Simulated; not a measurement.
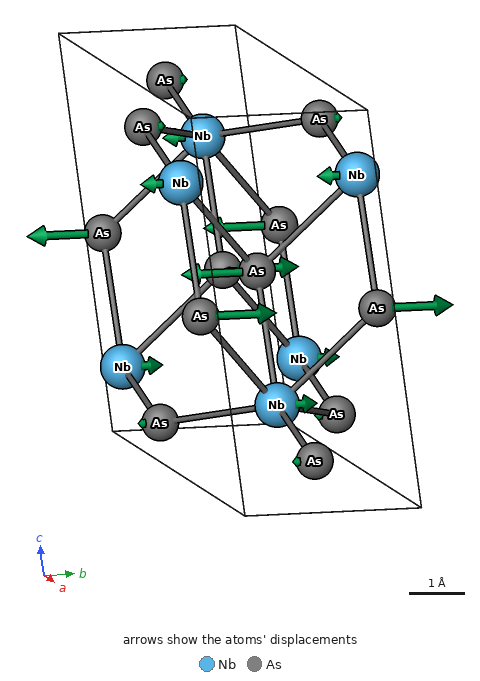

One vibrational mode of solid NbAs2 at the zone centre. Displacements are drawn as green arrows; their common scale and sign are arbitrary. The picture is a ball-and-stick view of the conventional cell (2 times the calculation's cell), seen slightly off an axis. Lengths and directions refer to the drawn axes.

These are results of DFT PBEsol, scalar-relativistic, plane waves, PAW, not measurements.

The input:
```yaml
crystal:
  lattice:
    - [4.6672242782, -1.6799289262, 0.0023515776]
    - [4.6672242782, 1.6799289262, 0.0023515776]
    - [-3.8137983493, 0.0, 6.7755941365]
  atoms:
    - { symbol: Nb, position: [0.1568835266, 0.1568835266, 0.1956761186] }
    - { symbol: Nb, position: [0.8431164734, 0.8431164734, 0.8043238814] }
    - { symbol: As, position: [0.4050616497, 0.4050616497, 0.1081596046] }
    - { symbol: As, position: [0.5949383503, 0.5949383503, 0.8918403954] }
    - { symbol: As, position: [0.8586712585, 0.8586712585, 0.4716281193] }
    - { symbol: As, position: [0.1413287415, 0.1413287415, 0.5283718807] }
basis:
  ecutwfc: 420
kpoints:
  mp_grid: { grid: [12, 12, 6] }
hamiltonian:
  xc: pbesol
scf:
  occupations: { method: fermi_dirac, width: 0.15 }
output:
  eigenvalues: true
phonons:
  method: dfpt
  eigenvectors: true
```

Command:
```bash
dft run input.yaml --threads 2 --pin off --max-ram 7168MiB --backend cpu --events-out ev --progress --plain --runs-dir out
```

The frequencies depend somewhat on the k-mesh and the smearing.

### Give the symmetry, activity and frequency of this mode.

This is the B_g mode at 147 cm⁻¹, optical level 4 of 15, counted from below, Raman-active by symmetry. All motion is along b; atoms of one kind move against one another, with no net shift of any sublattice; it mainly bends the Nb–Nb, As–Nb, As–As bonds; the kinetic energy is shared as As 85 %, Nb 15 %.

Time and hardware: a run of the PBEsol phonon calculation behind this needed 7 min of wall time on 2 threads of Intel Xeon 6975P-C (Granite Rapids), with a peak memory of 4 GiB. The host was shared, and the program was a development build.
